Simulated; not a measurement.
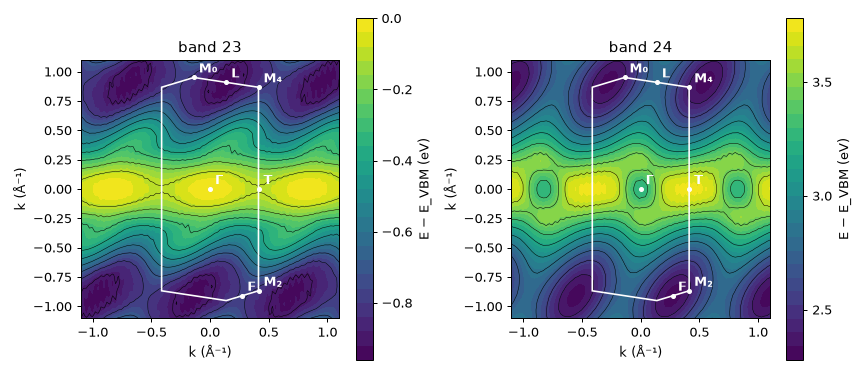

Two bands of RbLuS2 (R-3m) over the plane through Γ, T and L: the highest mostly filled and the lowest mostly empty one.

Level of theory: DFT PBE, scalar-relativistic, plane waves, PAW; levels and slopes on a dense k mesh at the converged density. No spin polarisation. k mesh for the levels: 18×18×18. Cell and positions as given, without relaxation.

> Give both levels and their distance at the named points.

| point | lower band (eV) | upper band (eV) | distance (eV) |
| --- | --- | --- | --- |
| Γ | 0.00 | 3.24 | 3.24 |
| T | −0.10 | 3.75 | 3.85 |
| L | −0.92 | 2.77 | 3.69 |
| F | −0.79 | 2.30 | 3.09 |

> Where are the band edges of the whole zone?

The valence band has one maximum at Γ, two bands meeting there, with masses of 0.23 and 0.86 mₑ along x, 0.23 and 0.86 mₑ along y and 2.87 mₑ along z; the conduction band has three equivalent minima at F, principal masses 0.30, 0.52 and 1.70 mₑ. The gap is indirect, 2.30 eV at this level of theory (semilocal functionals give gaps that are too small, and can reorder valleys that lie close).

Spin-orbit coupling, left out here, can change the gap, its kind, the place of the band edges and the masses, since the compound holds Rb and Lu. The mesh is coarse (steps of 0.10 Å⁻¹).

Timing: the run behind this (4 atoms in its input) took 2.5 min on one thread of Intel Xeon Platinum 8259CL (Skylake/Cascade Lake), with a peak memory of 1 GiB. The command was `dft run input.yaml --threads 1 --pin off --max-ram 3072MiB --backend cpu --events-out ev --progress --plain --runs-dir out`. The host was shared, and the program was a development build.
